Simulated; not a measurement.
# Molecular dynamics of LiBC (part 2 of 2)

Continued. System: LiBC (18 atoms in the cell). Method: DFT PBEsol, scalar-relativistic, plane waves, PAW, no spin polarisation; cutoff 420 eV, 2×2×2 k-mesh, Fermi–Dirac smearing of 0.0689 eV. The structure derives from a Materials Project entry. Some settings of this run were made unusual or wrong on purpose.

Geometry of the input (Å; fractional positions):
```
4.1339  -2.3867  0.0000
0.0000  4.7735  0.0000
0.0000  0.0000  7.0202
Li 0.0000  0.0000  0.0000
Li 0.6667  0.3333  0.0000
Li 0.3333  0.6667  0.0000
Li 0.0000  0.0000  0.5000
Li 0.6667  0.3333  0.5000
Li 0.3333  0.6667  0.5000
B  0.0000  0.3333  0.2500
B  0.6667  0.6667  0.2500
B  0.3333  1.0000  0.2500
B  0.3333  0.3333  0.7500
B  0.0000  0.6667  0.7500
B  0.6667  1.0000  0.7500
C  0.0000  0.3333  0.7500
C  0.6667  0.6667  0.7500
C  0.3333  1.0000  0.7500
C  0.3333  0.3333  0.2500
C  0.0000  0.6667  0.2500
C  0.6667  1.0000  0.2500
```

What the program printed, continued
```
md step    28: t =   168.00 fs  T =   543.2 K  F+E_penalty+E_count = -3619.74027773 eV  E_kin = 1.263778 eV  conserved = -3611.02902121 eV  P_inst = 10.4693 GPa  V = 130.8552 Å³  selection 1  (8 SCF iters)
SCF 30 converged in 7 iterations: F = -3619.635770 eV  dr2 = 6.70e-8
md step    29: t =   174.00 fs  T =   523.8 K  F+E_penalty+E_count = -3619.63577014 eV  E_kin = 1.218680 eV  conserved = -3611.00364631 eV  P_inst = 11.4994 GPa  V = 130.3740 Å³  selection 1  (7 SCF iters)
Crystal: 18 atoms, lattice volume = 129.879 Å³
Basis set: ecut = 420 eV (smoothed over ±3.0 %; plane waves to 437.0 eV, density to 1747.9 eV), 2633 PW (Γ), exchange–correlation on 72×72×96 points (8 copies of the dense FFT grid, shifted against one another)
iter 1 solved again at ethr=1.14e-3 eV; its pass at ethr=3.10e-3 eV (dr2=6.86e-1 eV) is discarded
SCF iter   1: F=—  HF=-3619.901489 eV  |F-HF|=—  |Δ(HF+E_count)|=         —  Δρ=2.13e-2  dr2=6.84e-1  ethr=1.14e-3  ⟨swp⟩=4.0  Hψ=1042  notcnv=0
preconditioner: auto → Resta (q_TF=auto, 2.399 Å⁻¹)  ε∞=3.9  [insulator: Δε(μ)=1.551 eV  Ē_g=13.277 eV  σ=0.069 eV  W_gap=1.00  n_scr=22 (ndim 8)  ℏωp=22.6 eV  f_vac=0.000  D(μ)=0.00/eV (n_scr^D=0)  ε∞_Penn≈3.9]
SCF iter   2: F=—  HF=-3619.709759 eV  |F-HF|=—  |Δ(HF+E_count)|=   1.92e-1  Δρ=9.36e-3  dr2=1.03e-1  ethr=1.14e-3  ⟨swp⟩=3.2  Hψ=337  notcnv=0
SCF iter   3: F=—  HF=-3619.676516 eV  |F-HF|=—  |Δ(HF+E_count)|=   3.32e-2  Δρ=1.76e-3  dr2=3.58e-3  ethr=1.72e-4  ⟨swp⟩=2.2  Hψ=323  notcnv=0  defer=11
SCF iter   4: F=—  HF=-3619.675794 eV  |F-HF|=—  |Δ(HF+E_count)|=   7.21e-4  Δρ=4.69e-4  dr2=2.93e-4  ethr=5.97e-6  ⟨swp⟩=2.0  Hψ=255  notcnv=0  defer=11
SCF iter   5: F=—  HF=-3619.675760 eV  |F-HF|=—  |Δ(HF+E_count)|=   3.41e-5  Δρ=1.24e-4  dr2=2.21e-5  ethr=4.88e-7  ⟨swp⟩=3.0  Hψ=301  notcnv=0  defer=11
SCF iter   6: F=—  HF=-3619.675737 eV  |F-HF|=—  |Δ(HF+E_count)|=   2.36e-5  Δρ=3.19e-5  dr2=1.27e-6  ethr=3.68e-8  ⟨swp⟩=2.8  Hψ=310  notcnv=0  defer=11
SCF iter   7: F=—  HF=-3619.675737 eV  |F-HF|=—  |Δ(HF+E_count)|=   6.69e-8  Δρ=9.67e-6  dr2=1.24e-7  ethr=1.67e-10  ⟨swp⟩=5.0  Hψ=558  notcnv=0
SCF iter   8: F=-3619.675737 eV  HF=-3619.675737 eV  |F-HF|=6.00e-10  |Δ(HF+E_count)|=   8.57e-9  Δρ=1.75e-6  dr2=3.85e-9  ethr=1.67e-10  ⟨swp⟩=4.0  Hψ=518  notcnv=0
SCF 31 converged in 8 iterations: F = -3619.675737 eV  dr2 = 3.85e-9
md step    30: t =   180.00 fs  T =   599.5 K  F+E_penalty+E_count = -3619.67573688 eV  E_kin = 1.394918 eV  conserved = -3611.01332059 eV  P_inst = 12.9636 GPa  V = 129.8788 Å³  selection 1  (8 SCF iters)
Basis set: ecut = 420 eV, 2549 PW (Γ), exchange–correlation on 64×64×96 points (8 copies of the dense FFT grid, shifted against one another)
Initial wavefunctions: pseudopotential atomic-orbital guess (no wavefunctions were taken with the density)
iter 1 solved again at ethr=9.78e-8 eV; its pass at ethr=3.10e-3 eV (dr2=5.87e-5 eV) is discarded
SCF iter   1: F=—  HF=-3619.676011 eV  |F-HF|=—  |Δ(HF+E_count)|=         —  Δρ=1.33e-5  dr2=2.39e-8  ethr=9.78e-8  ⟨swp⟩=6.5  Hψ=1564  notcnv=0
preconditioner: auto → Resta (q_TF=auto, 2.399 Å⁻¹)  ε∞=3.9  [insulator: Δε(μ)=1.587 eV  Ē_g=13.253 eV  σ=0.069 eV  W_gap=1.00  n_scr=22 (ndim 8)  ℏωp=22.6 eV  f_vac=0.000  D(μ)=0.00/eV (n_scr^D=0)  ε∞_Penn≈3.9]
SCF iter   2: F=-3619.675994 eV  HF=-3619.675994 eV  |F-HF|=2.96e-8  |Δ(HF+E_count)|=   1.74e-5  Δρ=6.91e-6  dr2=6.33e-9  ethr=3.98e-11  ⟨swp⟩=4.8  Hψ=551  notcnv=0
SCF 32 converged in 2 iterations: F = -3619.675994 eV  dr2 = 6.33e-9
```

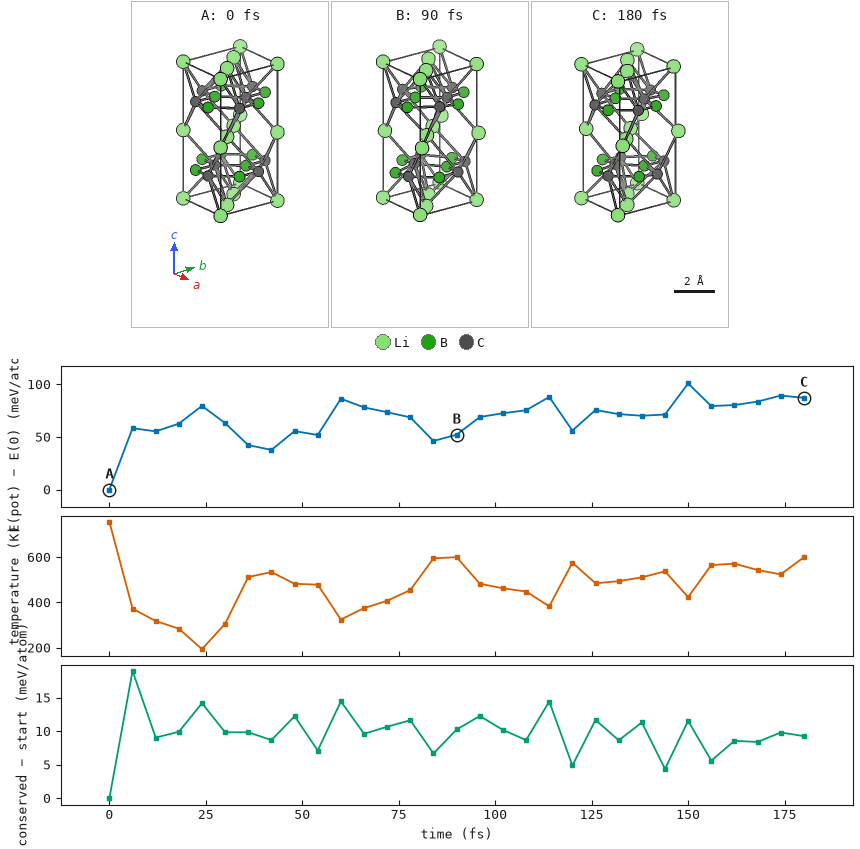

Figure 1. Frames of the molecular dynamics (ball-and-stick, simulation cell, seen slightly off an axis) above the curves, on which the letters mark them. The trajectory kept here has 31 frames over 180 fs. The temperature starts at 756 K, ranges from 193 to 756 K and averages 513 K over the second half. The potential energy ends 87.2 meV/atom above its first value. The conserved quantity stays within 19 meV/atom. With the common drift removed, the root-mean-square displacement is 0.15 Å, and Li2 has moved furthest (0.29 Å).

```
SCF converged after 2 iterations
Free energy (F): -3619.675994 eV
Harris-Foulkes:  -3619.675994 eV  (|F-HF|=2.96e-8)
Internal energy: -3619.675979 eV  (E = F + TS)
E sigma→0 (E₀):  -3619.675986 eV
Entropy (-TS):   -0.000015 eV (-0.001 meV/atom)
Fermi energy:    8.041454 eV
--- Per-component energies (eV) ---
  E_band       = -364.648844
  E_kinetic    = 997.213430
  E_local      = -1323.020743  (includes V_loc(G=0)·N_el)
  E_nonlocal   = 37.851680
  E_hartree    = 368.430268
  E_xc         = -555.424247
  E_vxc        = -685.035734  (∫ρ·V_xc dr)
  E_paw        = -1143.908345  (= ΣΔE_a)
  E_vpaw       = -128.518203  (= ΣTr[D̂ρ^β])
  E_aug_tail   = 0.000118  (compensation charges beyond the density's cutoff)
  E_ewald      = -2001.033009
  E_core_change = 0.214869  (= ΣΔE_core)
  E_smearing   = -0.000015  (= −TS)
  E_closure    = 0.000000  (closes the sum)
  Σ components = -3619.675994   (vs F -3619.675994, Δ=0.00e0)
--- Forces (eV/Å), atoms counted from 1 ---
  atom   1  Li    -0.00131459     0.43047406    -0.08058361
  atom   2  Li     0.47026770    -1.18452573     0.70915132
  atom   3  Li     0.68843116     0.74596629    -0.11801037
  atom   4  Li    -0.35538579    -0.58388867    -0.76163720
  atom   5  Li    -0.69072422     0.77640637    -0.00515706
  atom   6  Li     0.33369158     0.71708958     0.31911674
  atom   7  B      0.53317262    -1.56402610    -0.31129351
  atom   8  B      3.64034336    -0.68613473    -0.22378857
  atom   9  B     -2.00395269    -0.14370737    -0.03703971
  atom  10  B     -2.11869047    -2.94056578    -0.75714235
  atom  11  B      0.92854060    -0.14229502     0.26919256
  atom  12  B     -1.61904387    -0.62359213     0.67051980
  atom  13  C     -1.31820506     2.41678845    -0.36160964
  atom  14  C      2.19403712     0.76024961    -0.26564566
  atom  15  C      1.30019969     0.68092082     0.40855689
  atom  16  C     -2.39486466    -0.03448316    -0.48899806
  atom  17  C     -0.37048714     1.66369292     0.87965442
  atom  18  C      0.78398710    -0.28836777     0.15472262
  max |Σ_I F_I| component: 8.61e-6 eV/Å
--- Stress (GPa, compression-positive) ---
       15.817064       0.994120      -0.059561
        0.994119      12.852268      -0.295024
       -0.059559      -0.295022       6.775889
  P = ⅓ Tr σ = 11.8151 GPa (118.151 kbar)
--- MD trajectory: 30 steps, t = 0.0 → 180.0 fs ---
  final state: T = 599.5 K   F+E_penalty+E_count = -3619.67573688 eV   E_kin = 1.394918 eV
  conserved energy: peak-to-peak 3.418e-1 eV (1.899e-2 eV/atom) over 180.0 fs
  cell: V = 129.8788 Å³ at the end; means of 31 rows, the approach among them: V = 135.2993 Å³, P_inst = 3.2583 GPa
  mean static stress (GPa): xx 2.2141  yy 1.9086  zz 3.0514  yz -0.0048  xz -0.0603  xy 0.2938
  the result is of one more SCF, on plane waves selected at the last cell: its energy does not rank with the rows'
```

Trajectory as extended XYZ (Å, eV, eV/Å), 6 of the 31 frames kept, from step=0 to step=30
```
18
Lattice="4.1339 -2.3867 0.0000 0.0000 4.7735 0.0000 0.0000 0.0000 7.0202" Properties=species:S:1:pos:R:3:forces:R:3 step=0 time_fs=0.0 energy=-3621.24453 temperature=755.6 pressure_GPa=-2.21
Li    0.0000    0.0000    0.0000    0.0000   0.0000   0.0000
Li    2.7560    0.0000    0.0000    0.0000   0.0000   0.0000
Li    1.3780    2.3867    0.0000    0.0000   0.0000   0.0000
Li    0.0000    0.0000    3.5101    0.0000   0.0000   0.0000
Li    2.7560    0.0000    3.5101    0.0000   0.0000   0.0000
Li    1.3780    2.3867    3.5101    0.0000   0.0000   0.0000
B     0.0000    1.5912    1.7550    0.2023   0.1167   0.0000
B     2.7560    1.5912    1.7550    0.2022   0.1167   0.0000
B     1.3780    3.9779    1.7550    0.2022   0.1168   0.0000
B     1.3780    0.7956    5.2651   -0.2022  -0.1167   0.0000
B     0.0000    3.1823    5.2651   -0.2022  -0.1167   0.0000
B     2.7560    3.1823    5.2651   -0.2022  -0.1168   0.0000
C     0.0000    1.5912    5.2651    0.1449   0.0837   0.0000
C     2.7560    1.5912    5.2651    0.1449   0.0837   0.0000
C     1.3780    3.9779    5.2651    0.1449   0.0837   0.0000
C     1.3780    0.7956    1.7550   -0.1449  -0.0837   0.0000
C     0.0000    3.1823    1.7550   -0.1449  -0.0837   0.0000
C     2.7560    3.1823    1.7550   -0.1449  -0.0837   0.0000
18
Lattice="4.1301 -2.3845 0.0000 0.0000 4.7691 0.0000 0.0000 0.0000 7.0137" Properties=species:S:1:pos:R:3:forces:R:3 step=6 time_fs=36.0 energy=-3620.48482 temperature=512.2 pressure_GPa=-1.14
Li    0.0702   -0.0898    0.0144   -0.1316   0.3001   0.0605
Li    2.8001    0.0086   -0.0634    0.0085  -0.1757   0.1688
Li    1.4123    2.3329   -0.0317   -0.0497   0.2797   0.1446
Li   -0.0279    0.0924    3.4416   -0.0646  -0.3401   0.2153
Li    2.6277    0.0203    3.4985    0.3798   0.2094   0.1033
Li    1.2782    2.4304    3.5773    0.3005  -0.0532  -0.3041
B     0.0824    1.5428    1.8248   -0.9640   0.1677  -1.7472
B     2.8373    1.5263    1.7430   -0.6722   0.2449  -0.1535
B     1.4932    3.9308    1.7757   -2.1781   0.2386  -0.7934
B     1.3198    0.8679    5.2215    0.1836   1.7375   0.0149
B    -0.0485    3.2583    5.1895   -0.1351   1.5055   0.3762
B     2.7174    3.2595    5.1834   -0.2843   1.5679   0.6378
C    -0.0590    1.7117    5.2228    0.5392  -1.0148  -0.2716
C     2.7061    1.7456    5.1539    0.1562  -2.4763   0.3245
C     1.3515    4.1181    5.2544   -0.4440  -2.0522  -0.4779
C     1.4231    0.7622    1.8598    0.9888  -0.6790  -0.4332
C     0.0905    3.1142    1.6414   -0.5560   0.6102   1.1629
C     2.7530    3.1175    1.6786    2.9229  -0.0701   0.9722
18
Lattice="4.1149 -2.3757 0.0000 0.0000 4.7515 0.0000 0.0000 0.0000 6.9878" Properties=species:S:1:pos:R:3:forces:R:3 step=12 time_fs=72.0 energy=-3619.92145 temperature=407.2 pressure_GPa=0.96
Li   -0.0681    0.2883   -0.2093   -0.1036  -0.5461   0.7498
Li    2.5279    0.0610    0.1110    0.9544  -0.0632  -0.8387
Li    1.2870    2.5921   -0.2102    0.1927  -0.4856   0.6795
Li    0.0727   -0.0054    3.4693   -0.1776   0.2686  -0.2076
Li    2.9625    0.0740    3.5327   -0.6353   0.0153  -0.3809
Li    1.4446    2.5762    3.3603   -0.0962  -0.5009   0.1953
B     0.0316    1.5538    1.7317   -0.5418   1.2862  -1.3298
B     2.7355    1.5988    1.6383    0.9332   0.0522   0.1062
B     1.3531    4.0042    1.7357    0.7624  -0.2435  -1.5620
B     1.2993    0.9243    5.1929    1.8840  -1.2893  -0.2243
B    -0.0353    3.3312    5.2375    0.1558  -1.9194  -0.3301
B     2.7279    3.2921    5.1438   -0.2170  -1.3146   0.7989
C    -0.0254    1.6740    5.1745   -0.1841   1.4128  -0.0694
C     2.7086    1.6566    5.3618    0.0241   1.6212  -1.5107
C     1.3849    4.0370    5.0854   -1.4802   1.6816   0.6532
C     1.3828    0.8384    1.4795   -0.7721  -1.1822   2.1328
C     0.0277    3.1654    1.7588   -1.2185   0.3153   0.2796
C     2.7258    3.1585    1.6430    0.5198   0.8916   0.8584
18
Lattice="4.0976 -2.3658 0.0000 0.0000 4.7315 0.0000 0.0000 0.0000 6.9585" Properties=species:S:1:pos:R:3:forces:R:3 step=18 time_fs=108.0 energy=-3619.88808 temperature=448.1 pressure_GPa=2.94
Li    0.0444    0.0227    0.0855   -0.2107   0.5615  -0.8440
Li    2.8072    0.1578   -0.3546   -0.4631  -0.0836   0.9044
Li    1.2376    2.3712   -0.0044    0.5334   0.7026  -0.4508
Li   -0.0381    0.2845    3.3197   -0.4753  -0.4982   0.3437
Li    2.5102    0.0721    3.3256    0.7016   0.2124   0.6590
Li    1.2089    2.4243    3.3126    0.3599   0.4288   0.4385
B    -0.0235    1.7266    1.6093   -1.1758   1.1171  -0.1043
B     2.6740    1.7156    1.7420    0.9405   1.1853  -1.9402
B     1.3318    4.1735    1.6952    0.0748  -2.1686  -1.5613
B     1.2707    0.9169    5.1222    1.3443  -0.1927   0.0487
B    -0.0586    3.2915    5.0690    0.6979   0.5408   0.2822
B     2.7249    3.2622    5.1950   -1.2867  -0.0543  -1.2028
C    -0.0408    1.7390    5.1102   -0.2278  -0.9670  -0.0307
C     2.6665    1.6908    4.9390    0.4508   0.4346   1.2724
C     1.3501    4.0703    5.2974   -1.0520  -0.0564  -1.2616
C     1.3247    0.9636    1.7239   -0.3557   0.0340   0.2105
C    -0.0409    3.3826    1.4968   -0.0205  -2.1317   1.9577
C     2.6781    3.2934    1.5802    0.1646   0.9355   1.2786
18
Lattice="4.0743 -2.3523 0.0000 0.0000 4.7046 0.0000 0.0000 0.0000 6.9189" Properties=species:S:1:pos:R:3:forces:R:3 step=24 time_fs=144.0 energy=-3619.96125 temperature=537.2 pressure_GPa=7.26
Li   -0.0379    0.3808   -0.1918    0.1368  -0.6793   0.2140
Li    2.6946    0.1689    0.0689    0.0587   0.6376  -0.6158
Li    1.5255    2.7320   -0.2058   -0.8661  -0.6752   0.4605
Li   -0.1569    0.0440    3.2745    0.3432   0.7087   0.5727
Li    2.6190    0.3011    3.3459    0.0306  -0.8311   0.0121
Li    1.2778    2.6517    3.3153   -0.1905  -0.3381   0.0433
B    -0.0265    1.7820    1.6502   -0.6047   0.8323  -0.3460
B     2.5882    1.7668    1.6984    1.9559   1.4282  -1.5751
B     1.3055    4.1894    1.6622   -0.5560  -1.5142  -0.6057
B     1.2656    0.9061    4.9869   -0.2108  -1.4464   0.0084
B    -0.1263    3.1615    5.0273    0.6464   1.8179  -0.0292
B     2.6637    3.1778    5.0050   -1.0949   1.7738  -0.8162
C    -0.0671    1.6359    4.8958   -1.0240   0.1801   0.8499
C     2.5905    1.6546    5.1073    1.6632  -0.5062  -0.3195
C     1.2576    4.0237    4.9078    0.3578  -0.6348   1.1565
C     1.3093    0.9823    1.4940   -1.0487   1.3093   1.0614
C    -0.0912    3.3851    1.7332    0.7114  -0.9107  -0.4138
C     2.6553    3.3947    1.6258   -0.3082  -1.1520   0.3424
18
Lattice="4.0460 -2.3360 0.0000 0.0000 4.6719 0.0000 0.0000 0.0000 6.8709" Properties=species:S:1:pos:R:3:forces:R:3 step=30 time_fs=180.0 energy=-3619.67574 temperature=599.5 pressure_GPa=12.96
Li   -0.1579    0.1769   -0.1867   -0.0013   0.4305  -0.0806
Li    2.4635    0.5267   -0.2700    0.4703  -1.1845   0.7091
Li    1.0022    2.4828   -0.2036    0.6884   0.7460  -0.1180
Li    0.0350    0.3171    3.3748   -0.3554  -0.5839  -0.7616
Li    2.7339    0.0783    3.2244   -0.6907   0.7764  -0.0052
Li    1.2157    2.4647    3.1886    0.3337   0.7171   0.3191
B    -0.1454    1.9313    1.5082    0.5332  -1.5640  -0.3113
B     2.4828    1.9398    1.5150    3.6405  -0.6860  -0.2238
B     1.2790    4.2455    1.4884   -2.0039  -0.1437  -0.0370
B     1.3158    1.0596    4.9678   -2.1188  -2.9407  -0.7572
B    -0.1227    3.3246    4.9095    0.9285  -0.1423   0.2692
B     2.6417    3.3470    4.9186   -1.6192  -0.6237   0.6705
C    -0.0385    1.7255    4.9534   -1.3181   2.4167  -0.3616
C     2.5886    1.7905    4.9680    2.1942   0.7604  -0.2656
C     1.2417    4.1070    4.8883    1.3003   0.6810   0.4085
C     1.2544    1.1137    1.5733   -2.3951  -0.0346  -0.4889
C    -0.1311    3.4351    1.3905   -0.3705   1.6637   0.8796
C     2.5546    3.4681    1.5116    0.7839  -0.2883   0.1547
```

Timing: the PBEsol dynamics run behind this (18 atoms in its input) took 9.7 s of wall time on 4 threads of AMD EPYC 9R45 (Zen 5), with a peak memory of 0.46 GiB. Command: `dft run input.yaml --threads 4 --pin off --max-ram 5120MiB --backend cpu --events-out ev --progress --plain --runs-dir out`. The host was shared, and the program was a development build.
